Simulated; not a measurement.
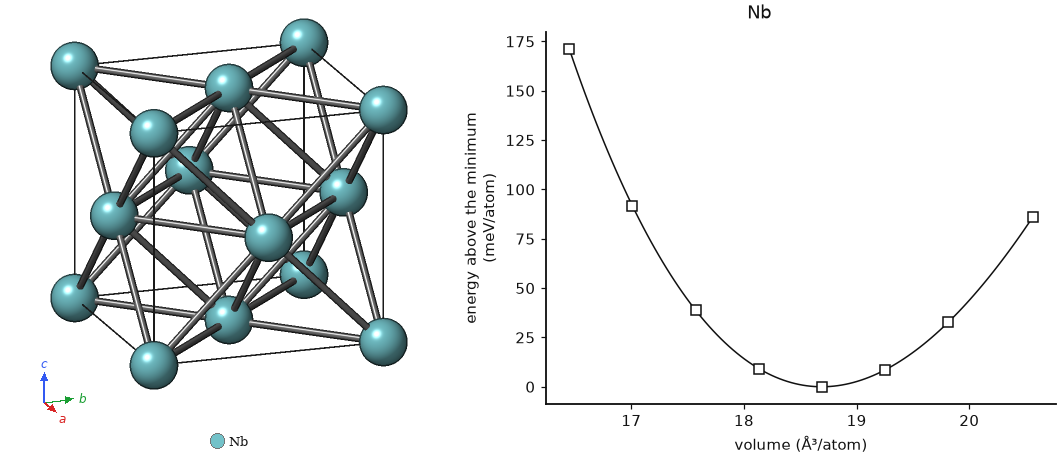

The figure shows the energy above the minimum against volume for Nb, space group Fm-3m (No. 225). The conventional cell is drawn beside the plot.

Cell as given: a = 2.979 Å, b = 2.979 Å, c = 2.979 Å, α = 60.00°, β = 60.00°, γ = 60.00°; 1 atom.

Method: third-order Birch-Murnaghan fit to density functional energies at scaled volumes of the given relaxed cell, shape and atoms relaxed at each volume (as far as symmetry leaves them free); energies count from the fitted minimum; plane waves with PAW datasets, Γ-centred k mesh. Level: r2SCAN, no spin polarisation.

- wave cutoff: 500 eV
- k mesh: 18×18×18
- occupations: Gaussian
- smearing width: 0.1 eV

Question: Give the fitted equation-of-state parameters.

Answer: A third-order Birch–Murnaghan fit gives V0 = 18.69 Å³/atom, B0 = 169 GPa and B′ = 3.4.

Question: Is there a gap?

Answer: No, the levels on the k mesh show a metal at every point.

The computed values:

```tsv
volume (Å³/atom)	energy above the minimum (meV/atom)
16.449	171.1
17.010	91.7
17.571	38.8
18.132	9.2
18.692	0.0
19.253	8.6
19.814	32.8
20.562	85.8
```

Wall-clock times, where recorded: r2SCAN single point (7 runs), 5 to 6.6 s each; r2SCAN cell relaxation, 30 s. They ran on one thread of Arm Neoverse V1. Each time covers all that its run computed. The hosts were shared with other jobs. The program was a development build.
